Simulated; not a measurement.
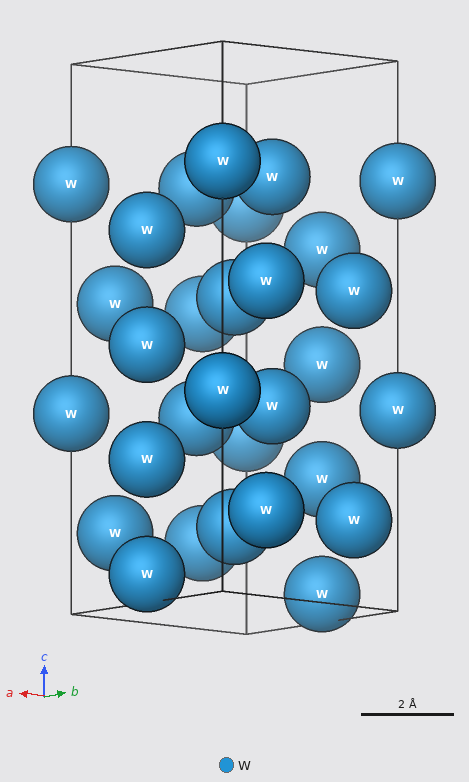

The structure as given in the input (spheres-only view of the cell of the calculation, seen at an oblique angle). An atom can appear more than once, as a periodic image.

# Single-point calculation, with input and output: W

- system: W (16 atoms in the cell)
- method: DFT PBEsol, scalar-relativistic, plane waves, PAW, no spin polarisation

The structure derives from an entry of the Crystallography Open Database. It belongs to a series of runs on one base structure; here: the crystal opened by +2.00 A across the cut. Figures and captions count atoms from 1; the log counts them from 0 in places.

## Log
```
Engine: dft, aarch64-unknown-linux-gnu
Pseudopotentials: kind: paw
Pseudopotential: W, paw, valence charge 14, recommended cutoff 420 eV (normal), W.paw
Functional definition: PBEsol
  exchange = pbesol_x
  correlation = pbesol_c
Crystal: 16 atoms, lattice volume = 305.480 Å³
Basis set: ecut = 420 eV, 5997 PW (Γ), exchange–correlation on 72×72×162 points (8 copies of the dense FFT grid, shifted against one another)
Bands: 135, of which v1, the nominal top of the filled ones, is band 112 counted from 1 (111 counted from 0)
Symmetry: 4 space group operations
Space group: Pmm2 (ITA 25), of the structure as read, at distance tolerance 6.7e-5 Å
k-points: 75 of 256 (time reversal used)
Non-local potential: W, projectors of the file, l = 0: 3, l = 1: 2, l = 2: 2, l = 3: 1
PAW form: soft (Blöchl's): semilocal exchange-correlation on the pseudo side does not see the compensation charge
PAW frozen core: W, regenerated for the run's functional, and the local potential with it (the file was generated under x = pbe(κ = 0.804, μ = 0.2195149727645171), c = pbe(β = 0.06672455060314922))
PAW one-centre angular grid: W, 590 points (default); XC on 64 Gauss nodes
Initial density: superposition of atomic densities (neutral atoms: chi_scale 0, normalization atom), corrected by the library's trained network
Initial wavefunctions: pseudopotential atomic-orbital guess
Functional: x = pbesol(κ = 0.804, μ = 0.12345679012345678), c = pbesol(β = 0.046)
SCF iter   1: F=—  HF=-164093.004199 eV  |F-HF|=—  |Δ(HF+E_count)|=         —  Δρ=9.30e-3  dr2=8.38e-1  ethr=1.77e-3  ⟨swp⟩=4.4  Hψ=37481  notcnv=0
preconditioner: auto → LDOS  [metal: Δε(μ)=0.003 eV  Ē_g=4.505 eV  σ=0.150 eV  W_gap=0.01  n_scr=84 (ndim 8)  ℏωp=20.8 eV  f_vac=0.015  D(μ)=10.68/eV (n_scr^D=76)  β→1.0]
SCF iter   2: F=—  HF=-164092.957814 eV  |F-HF|=—  |Δ(HF+E_count)|=   4.64e-2  Δρ=5.45e-3  dr2=3.62e-1  ethr=3.74e-4  ⟨swp⟩=2.0  Hψ=14906  notcnv=0  defer=7
SCF iter   3: F=—  HF=-164092.922912 eV  |F-HF|=—  |Δ(HF+E_count)|=   3.49e-2  Δρ=1.03e-3  dr2=1.06e-2  ethr=1.62e-4  ⟨swp⟩=2.0  Hψ=12798  notcnv=0  defer=7
SCF iter   4: F=—  HF=-164092.921569 eV  |F-HF|=—  |Δ(HF+E_count)|=   1.34e-3  Δρ=3.02e-4  dr2=3.29e-4  ethr=4.73e-6  ⟨swp⟩=2.0  Hψ=13003  notcnv=0  defer=7
SCF iter   5: F=—  HF=-164092.921544 eV  |F-HF|=—  |Δ(HF+E_count)|=   2.54e-5  Δρ=9.80e-5  dr2=3.50e-5  ethr=1.47e-7  ⟨swp⟩=2.3  Hψ=15207  notcnv=0  defer=7
SCF iter   6: F=—  HF=-164092.922127 eV  |F-HF|=—  |Δ(HF+E_count)|=   5.83e-4  Δρ=3.17e-5  dr2=3.41e-6  ethr=1.56e-8  ⟨swp⟩=2.0  Hψ=13799  notcnv=0  defer=2
SCF iter   7: F=—  HF=-164092.922127 eV  |F-HF|=—  |Δ(HF+E_count)|=   2.04e-8  Δρ=9.63e-6  dr2=2.33e-7  ethr=1.52e-9  ⟨swp⟩=2.0  Hψ=13403  notcnv=0  defer=2
SCF iter   8: F=-164092.922127 eV  HF=-164092.922127 eV  |F-HF|=1.86e-9  |Δ(HF+E_count)|=   1.74e-8  Δρ=3.31e-6  dr2=1.79e-8  ethr=4.46e-11  ⟨swp⟩=17.0  Hψ=77635  notcnv=0
SCF 1 converged in 8 iterations: F = -164092.922127 eV  dr2 = 1.79e-8
  greatest PAW one-centre occupation: 1.000 electrons in one spin orbital (limit 2), on the W atom at site 2 (counted from 0), in its partial waves of l = 0
```

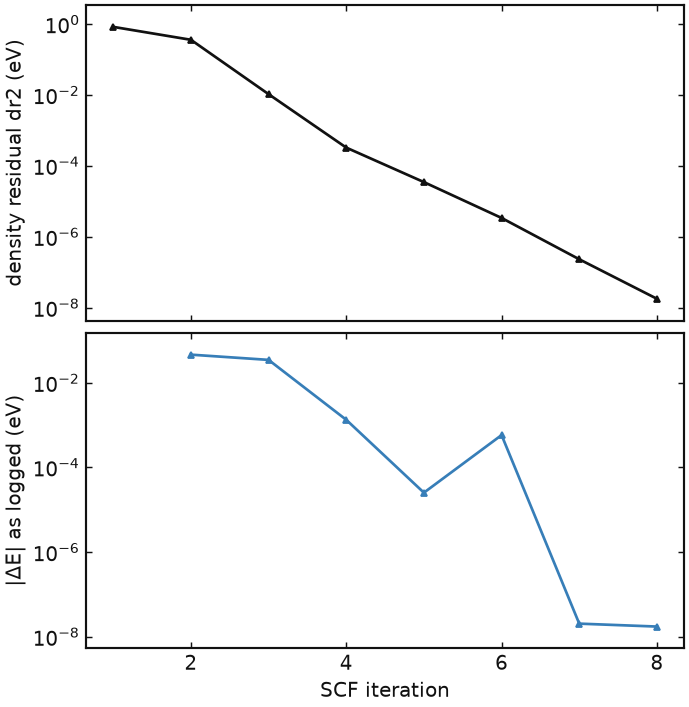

Convergence of the self-consistent field: density residual dr2 and size of the energy change against the SCF iteration. The residual falls at every step.

```
SCF converged after 8 iterations
Free energy (F): -164092.922127 eV
Harris-Foulkes:  -164092.922127 eV  (|F-HF|=1.86e-9)
Internal energy: -164092.798673 eV  (E = F + TS)
E sigma→0 (E₀):  -164092.860400 eV
Entropy (-TS):   -0.123454 eV (-7.716 meV/atom)
Fermi energy:    17.772364 eV
--- Per-component energies (eV) ---
  E_band       = -2315.380719
  E_kinetic    = 7167.791009
  E_local      = -20776.162357  (includes V_loc(G=0)·N_el)
  E_nonlocal   = 59.266810
  E_hartree    = 8529.458840
  E_xc         = -4223.158041
  E_vxc        = -3791.722990  (∫ρ·V_xc dr)
  E_paw        = -134977.005798  (= ΣΔE_a)
  E_vpaw       = -2033.467198  (= ΣTr[D̂ρ^β])
  E_aug_tail   = -0.001065  (compensation charges beyond the density's cutoff)
  E_ewald      = -19876.536746
  E_core_change = 3.548675  (= ΣΔE_core)
  E_smearing   = -0.123454  (= −TS)
  E_closure    = 0.000000  (closes the sum)
  Σ components = -164092.922127   (vs F -164092.922127, Δ=0.00e0)
--- Forces (eV/Å), atoms counted from 1 ---
  atom   1  W     -0.18839043     0.00000000     0.00000000
  atom   2  W     -0.28884103     0.00000000     0.00000000
  atom   3  W     -2.13145871     0.00000000     0.00000000
  atom   4  W      0.80800463     0.00000000     0.00000000
  atom   5  W     -0.88791960     0.00000000    -0.31657703
  atom   6  W     -0.22306406     0.00000000     0.07326968
  atom   7  W     -0.88791960     0.00000000     0.31657703
  atom   8  W     -0.22306406     0.00000000    -0.07326968
  atom   9  W      1.03928567     0.00000000     0.00000000
  atom  10  W      0.13210685     0.00000000     0.00000000
  atom  11  W     -0.65992925     0.00000000     0.00000000
  atom  12  W      2.65362671     0.00000000     0.00000000
  atom  13  W      0.12562055     0.31133771     0.00000000
  atom  14  W      0.30317153     0.20684012     0.00000000
  atom  15  W      0.12562055    -0.31133771     0.00000000
  atom  16  W      0.30317153    -0.20684012     0.00000000
  max |Σ_I F_I| component: 2.13e-5 eV/Å
--- Stress (GPa, compression-positive) ---
      -12.976953       0.000000       0.000000
        0.000000      -7.866529       0.000000
        0.000000       0.000000      -8.102841
  P = ⅓ Tr σ = -9.6488 GPa (-96.488 kbar)
--- Band table (eV; the first three rows and the last of 75) ---
  k-point 0: bands = ["-56.2300", "-56.2100", "-56.1707", "-56.1679", "-56.1518", "-56.1038", "-56.0925", "-56.0318", "-56.0001", "-55.9926", "-55.9664", "-55.9354", "-55.9260", "-55.8128", "-55.7465", "-55.7376", "-21.3728", "-21.3271", "-21.2084", "-21.1933", "-21.0779", "-20.8455", "-20.8331", "-20.7956", "-20.7506", "-20.7399", "-20.7101", "-20.5911", "-20.5854", "-20.5273", "-20.5194", "-20.4904", "-20.4726", "-20.3985", "-20.3377", "-20.2869", "-20.2818", "-20.2745", "-20.2456", "-20.2281", "-20.2119", "-20.2084", "-20.2002", "-20.1834", "-20.1683", "-20.1467", "-20.1366", "-20.1051", "-20.0341", "-19.9325", "-19.9072", "-19.8624", "-19.8155", "-19.8076", "-19.8012", "-19.7887", "-19.7851", "-19.7815", "-19.7633", "-19.5928", "-19.4815", "-19.4543", "-19.3725", "-19.3351", "8.8401", "10.1318", "11.3149", "11.8651", "12.1874", "12.4146", "12.4877", "13.2162", "13.3556", "13.3978", "13.5845", "13.6355", "13.7177", "13.9617", "14.0197", "14.1804", "14.3247", "14.3318", "14.5077", "14.5186", "14.5283", "14.5476", "14.7904", "14.8537", "15.0418", "15.0658", "15.0691", "15.2475", "15.2800", "15.5813", "15.6922", "15.9658", "16.0951", "16.1219", "16.1307", "16.1589", "16.2416", "16.3636", "16.4787", "16.5376", "16.7957", "16.9265", "16.9444", "17.1573", "17.1633", "17.2245", "17.3752", "17.4673", "17.6883", "17.9237", "18.0786", "18.2067", "18.5921", "18.6301", "18.7586", "19.0097", "19.1563", "19.2007", "19.3562", "19.3610", "19.4383", "19.4921", "19.5375", "19.6967", "19.7439", "20.0305", "20.1707", "20.2970", "20.4213", "20.7071", "20.7149"]
  k-point 1: bands = ["-56.2300", "-56.2100", "-56.1707", "-56.1679", "-56.1518", "-56.1038", "-56.0925", "-56.0318", "-56.0001", "-55.9926", "-55.9664", "-55.9354", "-55.9260", "-55.8128", "-55.7465", "-55.7376", "-21.3728", "-21.3271", "-21.2082", "-21.1933", "-21.0779", "-20.8455", "-20.8331", "-20.7955", "-20.7506", "-20.7399", "-20.7099", "-20.5909", "-20.5860", "-20.5272", "-20.5196", "-20.4903", "-20.4728", "-20.3985", "-20.3375", "-20.2869", "-20.2817", "-20.2745", "-20.2457", "-20.2291", "-20.2119", "-20.2085", "-20.2002", "-20.1834", "-20.1682", "-20.1454", "-20.1366", "-20.1051", "-20.0340", "-19.9325", "-19.9072", "-19.8624", "-19.8155", "-19.8076", "-19.8012", "-19.7887", "-19.7851", "-19.7815", "-19.7633", "-19.5930", "-19.4815", "-19.4543", "-19.3725", "-19.3351", "8.8560", "10.0650", "11.4126", "11.8508", "12.1920", "12.3973", "12.5001", "13.1780", "13.3573", "13.4010", "13.5839", "13.6356", "13.7630", "13.9642", "14.0158", "14.1883", "14.3305", "14.3317", "14.4994", "14.5145", "14.5287", "14.5462", "14.7902", "14.8188", "15.0097", "15.0370", "15.0663", "15.1215", "15.2505", "15.5568", "15.9030", "15.9948", "16.1035", "16.1195", "16.1403", "16.1506", "16.2362", "16.3664", "16.4699", "16.5570", "16.7973", "16.9156", "16.9429", "17.1329", "17.1336", "17.2815", "17.3993", "17.4963", "17.5114", "17.9685", "18.1519", "18.3734", "18.5146", "18.6966", "18.7499", "19.0579", "19.1136", "19.1777", "19.3581", "19.3690", "19.4093", "19.5250", "19.5694", "19.7025", "19.7416", "19.9778", "20.1662", "20.2862", "20.4002", "20.6516", "20.6941"]
  k-point 2: bands = ["-56.2300", "-56.2100", "-56.1707", "-56.1679", "-56.1518", "-56.1038", "-56.0925", "-56.0318", "-56.0001", "-55.9926", "-55.9664", "-55.9354", "-55.9260", "-55.8128", "-55.7465", "-55.7376", "-21.3728", "-21.3271", "-21.2081", "-21.1934", "-21.0779", "-20.8455", "-20.8330", "-20.7954", "-20.7506", "-20.7400", "-20.7096", "-20.5908", "-20.5866", "-20.5272", "-20.5198", "-20.4902", "-20.4730", "-20.3984", "-20.3373", "-20.2870", "-20.2815", "-20.2745", "-20.2457", "-20.2301", "-20.2119", "-20.2086", "-20.2003", "-20.1835", "-20.1682", "-20.1441", "-20.1366", "-20.1051", "-20.0339", "-19.9325", "-19.9071", "-19.8624", "-19.8155", "-19.8075", "-19.8011", "-19.7887", "-19.7851", "-19.7816", "-19.7633", "-19.5932", "-19.4815", "-19.4543", "-19.3725", "-19.3351", "8.8729", "10.0031", "11.5148", "11.8283", "12.1992", "12.3795", "12.5078", "13.1463", "13.3590", "13.4043", "13.5833", "13.6357", "13.7998", "13.9668", "14.0125", "14.2008", "14.3316", "14.3415", "14.4912", "14.5063", "14.5291", "14.5490", "14.7533", "14.7900", "14.9615", "15.0319", "15.0401", "15.0666", "15.2532", "15.5403", "16.0134", "16.0490", "16.1098", "16.1170", "16.1447", "16.1507", "16.2309", "16.3669", "16.4465", "16.6208", "16.8155", "16.9014", "16.9364", "17.1156", "17.1160", "17.1770", "17.4257", "17.5178", "17.5457", "18.0085", "18.0983", "18.3468", "18.7363", "18.7421", "18.8287", "18.9635", "19.1036", "19.1946", "19.2937", "19.3543", "19.4965", "19.5485", "19.6162", "19.7094", "19.7245", "19.8885", "20.0378", "20.1602", "20.3798", "20.5879", "20.6724"]
  k-point 74: bands = ["-56.2260", "-56.1701", "-56.1165", "-56.1160", "-56.0981", "-56.0840", "-56.0820", "-56.0746", "-56.0729", "-56.0179", "-56.0163", "-55.9645", "-55.9313", "-55.8178", "-55.7496", "-55.7436", "-21.2036", "-20.8279", "-20.6985", "-20.6706", "-20.6504", "-20.6406", "-20.6391", "-20.6286", "-20.5611", "-20.5463", "-20.5391", "-20.5368", "-20.4721", "-20.4674", "-20.4555", "-20.4239", "-20.3984", "-20.3887", "-20.3674", "-20.3515", "-20.3401", "-20.3003", "-20.2889", "-20.2754", "-20.2645", "-20.2555", "-20.2463", "-20.2328", "-20.2178", "-20.2111", "-20.1856", "-20.1744", "-20.1532", "-20.1522", "-20.1322", "-20.1015", "-19.9746", "-19.9348", "-19.9341", "-19.9251", "-19.9055", "-19.8963", "-19.8825", "-19.8807", "-19.8691", "-19.7892", "-19.7881", "-19.5984", "12.1449", "12.1741", "12.1826", "12.1853", "12.4444", "12.6749", "12.6957", "12.7415", "12.7731", "12.9271", "13.2457", "13.6046", "13.6151", "13.6772", "13.8547", "14.4299", "14.4522", "14.5126", "14.6712", "14.7354", "14.8256", "14.9074", "14.9772", "15.1469", "15.2105", "15.2462", "15.2715", "15.3158", "15.5246", "15.5535", "15.6765", "15.8227", "15.8516", "15.9308", "16.0609", "16.1553", "16.3378", "16.3493", "16.4090", "16.5062", "16.5131", "16.5326", "16.5711", "16.9180", "17.0393", "17.2054", "17.3315", "17.8911", "17.9657", "18.0377", "18.2292", "18.3902", "18.3914", "18.4335", "18.4563", "18.5141", "18.7022", "18.7311", "19.0949", "19.3749", "19.5162", "19.6812", "19.8576", "19.9857", "20.2023", "20.2073", "20.4544", "20.4662", "20.5230", "20.6121", "20.6978"]
```

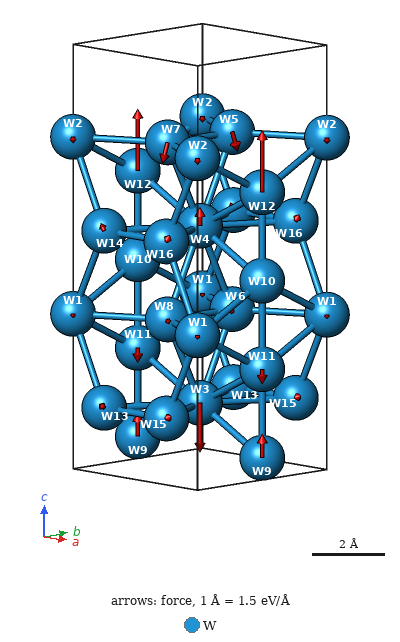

Forces on the atoms as red arrows (ball-and-stick view of the cell of the calculation, seen at an oblique angle; atoms are numbered from 1 in the order of the input); the smallest are left out. The largest act on W12 (2.65 eV/Å); W3 (2.13 eV/Å); W9 (1.04 eV/Å); W5, W7 (0.94 eV/Å), among others. The geometry is not a stationary point of this energy.

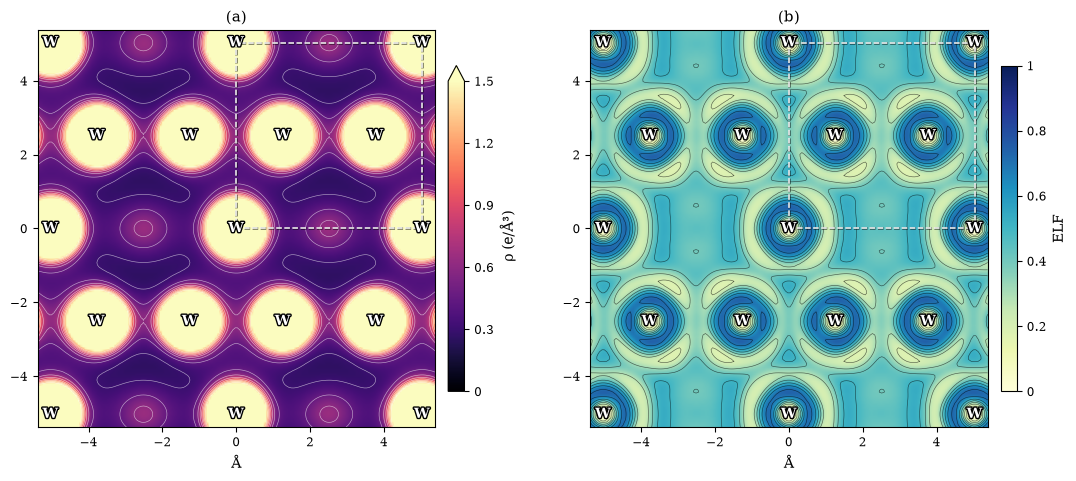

(a) valence electron density; (b) electron localisation function on the (001) plane of the conventional cell. The section cuts through W sites. W–W (2.52 Å): the density is about 0.6 e/Å³ at the midpoint; the ELF is about 0.35 at the midpoint, which marks nearly free electrons, as in a simple metal. Away from the nuclei the density in this plane falls to 0.26 e/Å³ at its lowest. The ELF has a maximum of about 0.55 in the space between the atoms. The strong features right at W lie inside the PAW spheres (semicore, d or f shells) and say nothing about bonding. The fields are those of the smooth PAW valence density.

This output came from the following input.

## Input file
```yaml
crystal:
  lattice:
    - [0.0, -5.0320434144, 0.0]
    - [0.0, 0.0, -5.0320434144]
    - [12.0640868287, 0.0, 0.0]
  atoms:
    - { symbol: W, position: [0.0, 0.0, 0.3649706812] }
    - { symbol: W, position: [0.0, 0.0, 0.7820800311] }
    - { symbol: W, position: [0.5, 0.5, 0.1564160062] }
    - { symbol: W, position: [0.5, 0.5, 0.5735253561] }
    - { symbol: W, position: [0.5, 0.75, 0.7820800311] }
    - { symbol: W, position: [0.5, 0.75, 0.3649706812] }
    - { symbol: W, position: [0.5, 0.25, 0.7820800311] }
    - { symbol: W, position: [0.5, 0.25, 0.3649706812] }
    - { symbol: W, position: [1.0, 0.5, 0.0521386687] }
    - { symbol: W, position: [1.0, 0.5, 0.4692480186] }
    - { symbol: W, position: [0.0, 0.5, 0.2606933437] }
    - { symbol: W, position: [0.0, 0.5, 0.6778026936] }
    - { symbol: W, position: [0.25, 1.0, 0.1564160062] }
    - { symbol: W, position: [0.25, 1.0, 0.5735253561] }
    - { symbol: W, position: [0.75, 1.0, 0.1564160062] }
    - { symbol: W, position: [0.75, 1.0, 0.5735253561] }
basis:
  ecutwfc: 420
kpoints:
  mp_grid: { grid: [8, 8, 4] }
hamiltonian:
  xc: pbesol
scf:
  occupations: { method: gaussian, width: 0.15 }
output:
  forces: true
  stress: true
  eigenvalues: true
  write_density: true
  write_potential: true
  elf: true
  volumetric_format: npy
```

Run as:
```bash
dft run input.yaml --threads 2 --pin off --max-ram 5120MiB --backend cpu --events-out ev --progress --plain --runs-dir out
```

## Summary

- outcome: converged
- space group (tolerance 0.01 Å): Pmm2 (25)
- electrons treated: 224
- free energy: −164092.9221 eV
- Fermi energy: 17.772 eV
- gap on the k-point mesh: none (metallic)
- pressure: −9.65 GPa
- largest force (length of the vector): 2.654 eV/Å
- hardware: 2 threads of Arm Neoverse V1, 24 GiB of memory available, shared host
- wall time: 4.3 min (CPU time 8.6 min)
- peak memory: 2.1 GiB

Spin–orbit coupling is left out, which matters for W. The cell is under a tension of 9.6 GPa at this level, so it is not at its volume of zero pressure.
